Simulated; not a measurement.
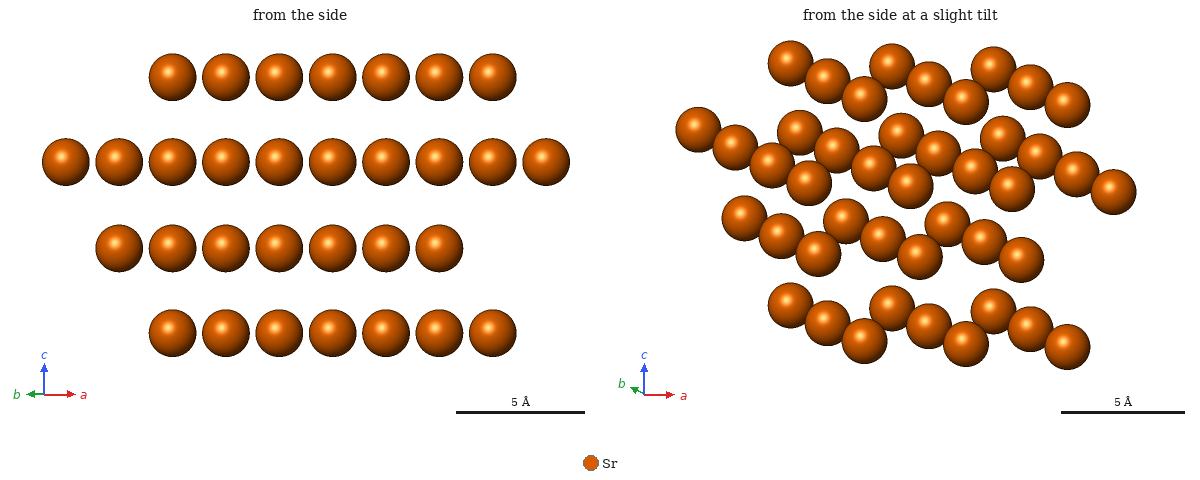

A spheres-only picture of a periodic slab, seen from the side and from the side at a slight tilt. The surface normal points up in side views; the vacuum is left out. 3×3 cells are drawn in the plane, with atoms at the edges repeated.

The cell holds 4 Sr. The slab was cut from bulk Sr (Fm-3m).

What height do the atoms span?

About 10 Å from the lowest to the highest atom.

Write the layer sequence, upper face first.

Four planes: Sr / Sr / Sr / Sr.

What facet is shown?

(1 1 1).

Computed with DFT PBEsol, scalar-relativistic, plane waves, PAW. Settings: plane waves up to 420 eV, 9×9×1 k-mesh, Gaussian smearing of 0.1 eV, no spin polarisation.

Give the work function of each face.

2.58 eV on both faces.

The structure was taken from a structure based on an entry of the Crystallography Open Database, from which, or from its relaxed cell, a slab was cut. The atoms were relaxed in a fixed cell with DFT PBEsol, scalar-relativistic, plane waves, PAW.

The PBEsol relaxation behind this (4 atoms in its input) took 30 s of wall time on one thread (processor not recorded). The program was a development build.
